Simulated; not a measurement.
# Energy of ZrS2 along a shift of atoms along one path

System: ZrS2 (C2/m, 6 atoms in the cell).
Method: DFT PBE+D3(BJ), scalar-relativistic, plane waves, PAW, PAW set soft_1, no spin polarisation.

The 5 runs differ only in the geometry, by a shift of atoms along one path in a fixed cell. The shift s is measured from run 3: S4 moves along the Cartesian direction (0.00, −0.17, −0.98), and Zr1, Zr2, S3, S5 and S6 with it in fixed proportion. The structure derives from an entry of the Crystallography Open Database.

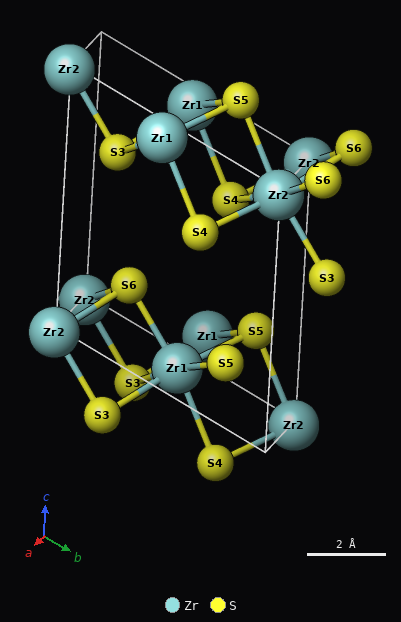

Figure 1. The structure of run 3 (ball-and-stick view of the cell of the calculation, seen slightly off an axis; bonded neighbours outside the cell are drawn too; atoms are numbered from 1 in the order of the input).

## Input of run 3
```yaml
crystal:
  lattice:
    - [-3.6357706482, 0.0, 0.0]
    - [0.0, 6.2973394873, 0.0]
    - [1.8178853241, -3.1486697437, -5.7218809119]
  atoms:
    - { symbol: Zr, position: [0.512719884, 0.5076902799, 0.025439768] }
    - { symbol: Zr, position: [-0.012719884, -0.0076902799, -0.025439768] }
    - { symbol: S, position: [0.8777503499, 0.2220929355, 0.7555006998] }
    - { symbol: S, position: [0.3670175686, 0.6893416497, 0.7340351372] }
    - { symbol: S, position: [0.1329824314, 0.8106583503, 0.2659648628] }
    - { symbol: S, position: [0.6222496501, 0.2779070645, 0.2444993002] }
basis:
  ecutwfc: 420
kpoints:
  mp_grid: { grid: [8, 8, 8] }
hamiltonian:
  xc: pbe
  pseudopotentials: { kind: paw, paw: { folder: soft_1 } }
  dispersion: d3bj
scf:
  occupations: { method: gaussian, width: 0.05 }
output:
  forces: true
  stress: true
  eigenvalues: true
```

Command:
```bash
dft run input.yaml --threads 2 --pin off --max-ram 4096MiB --backend cpu --events-out ev --progress --plain --runs-dir out
```

Run 2 differs from it as follows:
```diff
-    - { symbol: Zr, position: [0.512719884, 0.5076902799, 0.025439768] }
-    - { symbol: Zr, position: [-0.012719884, -0.0076902799, -0.025439768] }
-    - { symbol: S, position: [0.8777503499, 0.2220929355, 0.7555006998] }
-    - { symbol: S, position: [0.3670175686, 0.6893416497, 0.7340351372] }
-    - { symbol: S, position: [0.1329824314, 0.8106583503, 0.2659648628] }
-    - { symbol: S, position: [0.6222496501, 0.2779070645, 0.2444993002] }
+    - { symbol: Zr, position: [0.5123318988, 0.5045897205, 0.0246637975] }
+    - { symbol: Zr, position: [-0.0123318988, -0.0045897205, -0.0246637975] }
+    - { symbol: S, position: [0.8798505287, 0.2235244778, 0.7597010575] }
+    - { symbol: S, position: [0.3649173898, 0.6879101074, 0.7298347795] }
+    - { symbol: S, position: [0.1350826102, 0.8120898926, 0.2701652205] }
+    - { symbol: S, position: [0.6201494713, 0.2764755222, 0.2402989425] }
```

## Results, with one run withheld

| run | shift s of S4 (Å) | free energy per atom, from the lowest run given (meV) | pressure (GPa) | gap on the mesh (eV) | force along the path (eV/Å) |
| --- | --- | --- | --- | --- | --- |
| 1 | −0.0487 | 33.01 | 0.66 | 0.80 | 6.161 |
| 2 | −0.0244 | ? | ? | ? | ? |
| 3 | 0.0000 | 0.00 | −0.06 | 0.79 | 2.000 |
| 4 | 0.0730 | 12.58 | −0.07 | 0.77 | −4.051 |
| 5 | 0.0973 | 33.05 | 0.21 | 0.76 | −6.060 |

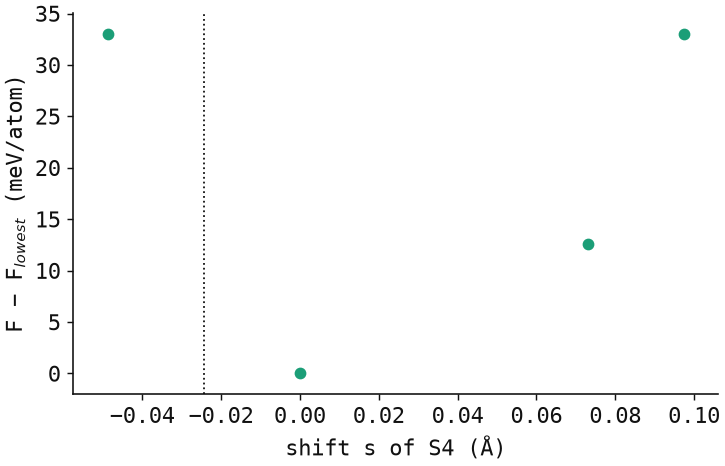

Figure 2. Free energy per atom of the runs given; the dotted line marks run 2.

What should run 2 give?

A quadratic polynomial in the coordinate, fitted to the 4 runs given, misses them by at most 0.08 meV per atom. With x = s − 0.0304, it reads F = −3.778 + 85.655 x + 6959.4 x² (meV per atom). At run 2 it gives 12.43 meV per atom, and the run itself gives 12.32. The slope of the fit gives a force −dF/ds of 4.063 eV/Å along the path (summed over the atoms that move), and the printed forces give 4.065 eV/Å. The fit has its minimum at s = 0.0242 Å. The gap on the mesh lies between 0.76 eV (run 5) and 0.81 eV (run 2); run 2 has 0.81 eV. These are gaps of this functional on this mesh, which can miss the band edges; they aren't the measured gap.

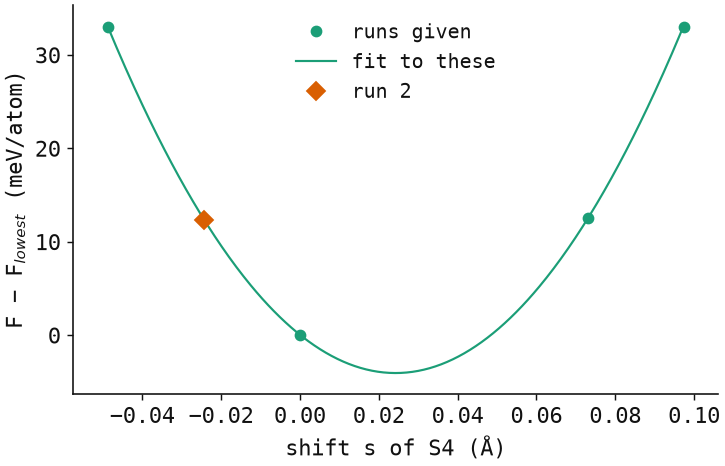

Figure 3. The fit and the withheld run.

## Output, shortened to warnings, some set-up lines, iterations and results (run 2)
```
Basis set: ecut = 420 eV, 2531 PW (Γ), exchange–correlation on 50×90×96 points (8 copies of the dense FFT grid, shifted against one another)
Symmetry: 4 space group operations
k-points: 150 of 512
Initial density: superposition of atomic densities (chi_scale 0.1, normalization cell, long waves kept (reshape's long-wave potential 0.05 eV rms))
[...]
SCF iter   1: F=—  HF=-11989.664441 eV  |F-HF|=—  |Δ(HF+E_count)|=         —  Δρ=5.08e-2  dr2=1.15e1  ethr=3.10e-3  ⟨swp⟩=7.0  Hψ=23164  notcnv=0
SCF iter   2: F=—  HF=-11987.656703 eV  |F-HF|=—  |Δ(HF+E_count)|=    2.01e0  Δρ=2.28e-2  dr2=1.62e0  ethr=3.10e-3  ⟨swp⟩=3.1  Hψ=9100  notcnv=0  defer=222
SCF iter   3: F=—  HF=-11987.275583 eV  |F-HF|=—  |Δ(HF+E_count)|=   3.81e-1  Δρ=9.24e-3  dr2=2.66e-1  ethr=3.10e-3  ⟨swp⟩=2.0  Hψ=6755  notcnv=0  defer=222
SCF iter   4: F=—  HF=-11987.239000 eV  |F-HF|=—  |Δ(HF+E_count)|=   3.66e-2  Δρ=3.24e-3  dr2=1.78e-2  ethr=5.54e-4  ⟨swp⟩=2.4  Hψ=6811  notcnv=0  defer=222
SCF iter   5: F=—  HF=-11987.244895 eV  |F-HF|=—  |Δ(HF+E_count)|=   5.89e-3  Δρ=6.53e-4  dr2=1.08e-3  ethr=3.71e-5  ⟨swp⟩=2.0  Hψ=6169  notcnv=0  defer=72
SCF iter   6: F=—  HF=-11987.246081 eV  |F-HF|=—  |Δ(HF+E_count)|=   1.19e-3  Δρ=1.68e-4  dr2=4.15e-5  ethr=2.26e-6  ⟨swp⟩=2.0  Hψ=6730  notcnv=0  defer=72
SCF iter   7: F=—  HF=-11987.246143 eV  |F-HF|=—  |Δ(HF+E_count)|=   6.16e-5  Δρ=4.44e-5  dr2=3.89e-6  ethr=8.64e-8  ⟨swp⟩=2.0  Hψ=6758  notcnv=0  defer=72
SCF iter   8: F=—  HF=-11987.246148 eV  |F-HF|=—  |Δ(HF+E_count)|=   5.45e-6  Δρ=1.70e-5  dr2=5.38e-7  ethr=8.11e-9  ⟨swp⟩=2.0  Hψ=6674  notcnv=0  defer=72
SCF iter   9: F=-11987.246149 eV  HF=-11987.246149 eV  |F-HF|=1.97e-8  |Δ(HF+E_count)|=   4.71e-7  Δρ=5.05e-6  dr2=4.78e-8  ethr=2.08e-10  ⟨swp⟩=10.6  Hψ=22735  notcnv=0
SCF 1 converged in 9 iterations: F = -11987.246149 eV  dr2 = 4.78e-8
SCF converged after 9 iterations
Free energy (F): -11987.246149 eV
Harris-Foulkes:  -11987.246149 eV  (|F-HF|=1.97e-8)
Internal energy: -11987.246149 eV  (E = F + TS)
E sigma→0 (E₀):  -11987.246149 eV
Fermi energy:    8.100250 eV
--- Per-component energies (eV) ---
  E_band       = -305.104111
  E_kinetic    = 1055.836642
  E_local      = -2419.660293  (includes V_loc(G=0)·N_el)
  E_nonlocal   = 283.691306
  E_hartree    = 850.134470
  E_xc         = -667.299012
  E_vxc        = -699.190577  (∫ρ·V_xc dr)
  E_paw        = -8360.927039  (= ΣΔE_a)
  E_vpaw       = -226.049689  (= ΣTr[D̂ρ^β])
  E_aug_tail   = -0.000048  (compensation charges beyond the density's cutoff)
  E_ewald      = -2726.843103
  E_disp       = -2.179071  (pairwise vdW)
  E_smearing   = -0.000000  (= −TS)
  E_closure    = -0.000000  (closes the sum)
  Σ components = -11987.246149   (vs F -11987.246149, Δ=0.00e0)
--- Forces (eV/Å), atoms counted from 1 ---
  atom   1  Zr    -0.00000000     1.20492211    -0.05598769
  atom   2  Zr     0.00000000    -1.20492211     0.05598769
  atom   3  S      0.00000000     0.21437613     0.58453593
  atom   4  S      0.00000000     0.06345730    -0.58549515
  atom   5  S     -0.00000000    -0.06345730     0.58549515
  atom   6  S     -0.00000000    -0.21437613    -0.58453593
  max |Σ_I F_I| component: 0.00e0 eV/Å
--- Stress (GPa, compression-positive) ---
       -0.098571      -0.000000      -0.000000
       -0.000000       0.805420       0.590652
       -0.000000       0.590652      -0.019721
  P = ⅓ Tr σ = 0.2290 GPa (2.290 kbar)
```

Time and hardware: 5 timed runs behind this (PBE+D3(BJ) single point; inputs of 6 atoms) needed 33 to 34 s of wall time each (median 34 s), on 2 threads of Arm Neoverse N1. The hosts were shared, and the program was a development build.
